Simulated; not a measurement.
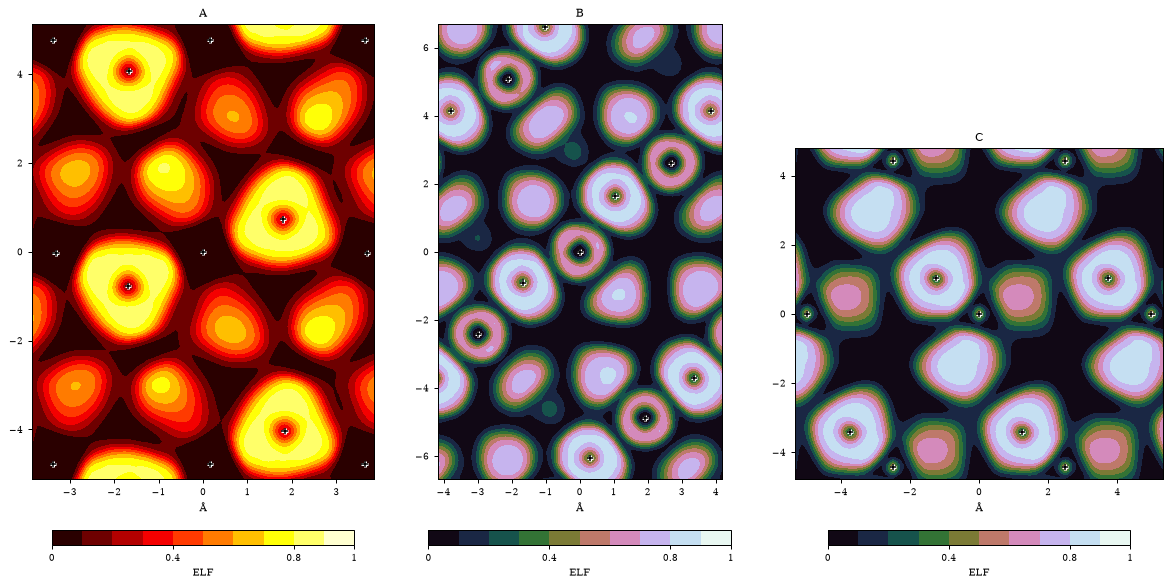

The ELF of 3 systems, each on a plane through atoms (crosses mark nuclei in the plane).

Theory: DFT PBEsol, scalar-relativistic, plane waves, PAW.

System 1: Ti9O20 (cell charge −1, with a compensating background) (cell with a defect), the (110) plane of the calculation cell. Spin-polarised.

```yaml
crystal:
  lattice:
    - [-5.65319, 1.88440, -4.77915]
    - [-1.88440, -5.65319, 4.77915]
    - [1.88440, 5.65319, 4.77915]
  atoms:
    - { symbol: Ti, position: [0.99663, 0.99470, 0.99950] }
    - { symbol: Ti, position: [0.80630, 0.20494, 0.59909] }
    - { symbol: Ti, position: [0.59578, 0.40181, 0.19652] }
    - { symbol: Ti, position: [0.20593, 0.80214, 0.40613] }
    - { symbol: Ti, position: [0.69464, 0.55697, 0.66183] }
    - { symbol: Ti, position: [0.30670, 0.93833, 0.84427] }
    - { symbol: Ti, position: [0.10793, 0.16894, 0.46296] }
    - { symbol: Ti, position: [0.90127, 0.35076, 0.05041] }
    - { symbol: Ti, position: [0.49603, 0.73923, 0.23255] }
    - { symbol: O, position: [0.71292, 0.75975, 0.85887] }
    - { symbol: O, position: [0.30284, 0.16647, 0.06430] }
    - { symbol: O, position: [0.08965, 0.34841, 0.64723] }
    - { symbol: O, position: [0.90128, 0.55798, 0.25824] }
    - { symbol: O, position: [0.49974, 0.96372, 0.46477] }
    - { symbol: O, position: [0.60638, 0.61256, 0.42119] }
    - { symbol: O, position: [0.19504, 0.01609, 0.60690] }
    - { symbol: O, position: [0.99358, 0.20593, 0.20674] }
    - { symbol: O, position: [0.80931, 0.41523, 0.81332] }
    - { symbol: O, position: [0.40128, 0.84968, 0.04925] }
    - { symbol: O, position: [0.70238, 0.33629, 0.43758] }
    - { symbol: O, position: [0.30214, 0.75434, 0.64181] }
    - { symbol: O, position: [0.09982, 0.93692, 0.23481] }
    - { symbol: O, position: [0.90161, 0.14356, 0.84301] }
    - { symbol: O, position: [0.50122, 0.54220, 0.05312] }
    - { symbol: O, position: [0.40157, 0.35188, 0.55242] }
    - { symbol: O, position: [0.01052, 0.79378, 0.78868] }
    - { symbol: O, position: [0.79220, 0.98002, 0.38479] }
    - { symbol: O, position: [0.59982, 0.19455, 0.98590] }
    - { symbol: O, position: [0.20251, 0.58830, 0.19523] }
```

System 2: Al5O8 (cell with a defect), the (110) plane of the calculation cell. Spin-polarised.

```cif
data_structure
_symmetry_space_group_name_H-M 'P 1'
_symmetry_Int_Tables_number 1
_cell_length_a 7.0148
_cell_length_b 7.0148
_cell_length_c 7.0148
_cell_angle_alpha 85.772
_cell_angle_beta 85.772
_cell_angle_gamma 85.772
_cell_volume 342.49
loop_
_atom_site_label
_atom_site_type_symbol
_atom_site_fract_x
_atom_site_fract_y
_atom_site_fract_z
_atom_site_occupancy
Al1 Al 0.64849 0.64584 0.14946 1
Al2 Al 0.64615 0.14935 0.64825 1
Al3 Al 0.14967 0.64819 0.64598 1
Al4 Al 0.33579 0.33548 0.33557 1
Al5 Al 0.84935 0.85082 0.35518 1
Al6 Al 0.85113 0.35507 0.84911 1
Al7 Al 0.35534 0.84903 0.85097 1
Al8 Al 0.64619 0.64593 0.64604 1
Al9 Al 0.14630 0.14358 0.65044 1
Al10 Al 0.14385 0.65033 0.14609 1
Al11 Al 0.65065 0.14595 0.14356 1
Al12 Al 0.85172 0.85142 0.85154 1
Al13 Al 0.34546 0.35018 0.86024 1
Al14 Al 0.35046 0.86009 0.34531 1
Al15 Al 0.86043 0.34508 0.35020 1
O1 O 0.40228 0.59623 0.74970 1
O2 O 0.90260 0.09762 0.75502 1
O3 O 0.90061 0.59358 0.24963 1
O4 O 0.42024 0.09426 0.25737 1
O5 O 0.40303 0.25024 0.59422 1
O6 O 0.90245 0.74765 0.59885 1
O7 O 0.88123 0.26688 0.09757 1
O8 O 0.40642 0.75482 0.09623 1
O9 O 0.59652 0.74952 0.40209 1
O10 O 0.09457 0.25723 0.42000 1
O11 O 0.09793 0.75493 0.90245 1
O12 O 0.59393 0.24959 0.90041 1
O13 O 0.74980 0.40199 0.59629 1
O14 O 0.24993 0.90036 0.59378 1
O15 O 0.25760 0.41994 0.09442 1
O16 O 0.75522 0.90228 0.09772 1
O17 O 0.25056 0.59409 0.40289 1
O18 O 0.75515 0.09610 0.40621 1
O19 O 0.74797 0.59868 0.90226 1
O20 O 0.26722 0.09755 0.88100 1
O21 O 0.59447 0.40270 0.25030 1
O22 O 0.09789 0.88076 0.26711 1
O23 O 0.09643 0.40608 0.75494 1
O24 O 0.59898 0.90217 0.74778 1
```

System 3: SiO2, the (011) plane of the conventional cell. Space group I-42d; a cell that goes back to a database of computed crystals (as listed there, or changed since), not necessarily the ambient phase.

```
Si O
1.0
     4.98175    0.00000    0.00000
     0.00000    4.98175    0.00000
     0.00000    0.00000    7.33543
Si O
4 8
Direct
  0.00000 0.00000 0.00000
  0.50000 0.50000 0.50000
  0.00000 0.50000 0.25000
  0.50000 0.00000 0.75000
  0.09643 0.25000 0.12500
  0.59643 0.75000 0.62500
  0.25000 0.59643 0.37500
  0.75000 0.09643 0.87500
  0.75000 0.40357 0.37500
  0.25000 0.90357 0.87500
  0.40357 0.25000 0.62500
  0.90357 0.75000 0.12500
```

Q: Which map belongs to which system?

A: Panel A is system 2, Al5O8: the plane holds Al and O. Al–O (1.80 Å): the ELF peaks at about 0.90 in the valence shell of O, 0.7 Å from its nucleus, and is about 0.85 at the midpoint. Panel B is system 1, Ti9O20: the plane holds Ti and O. Ti–O (1.84 Å): the ELF peaks at about 0.85 in the valence shell of O, 0.6 Å from its nucleus, and is about 0.25 at the midpoint: no localised pair shows between them. Panel C is system 3, SiO2: the plane holds Si and O. Si–O (1.62 Å): the ELF peaks at about 0.85 between the atoms, as expected for a short, strongly polar bond.

Wall-clock times: PBEsol cell relaxation (6 atoms), 8 s; PBEsol relaxation (2 runs, 29 to 39 atoms), 83 s to 1.8 min each. They ran on 8 threads of Arm Neoverse V1 or Arm Neoverse V2. Launch command: `dft run input.yaml --threads 8 --pin off --max-ram 16384MiB --backend cpu --events-out ev --progress --plain --runs-dir out`. The times give a sense of scale, and aren't a controlled comparison. The hosts were shared with other jobs. The program was a development build.
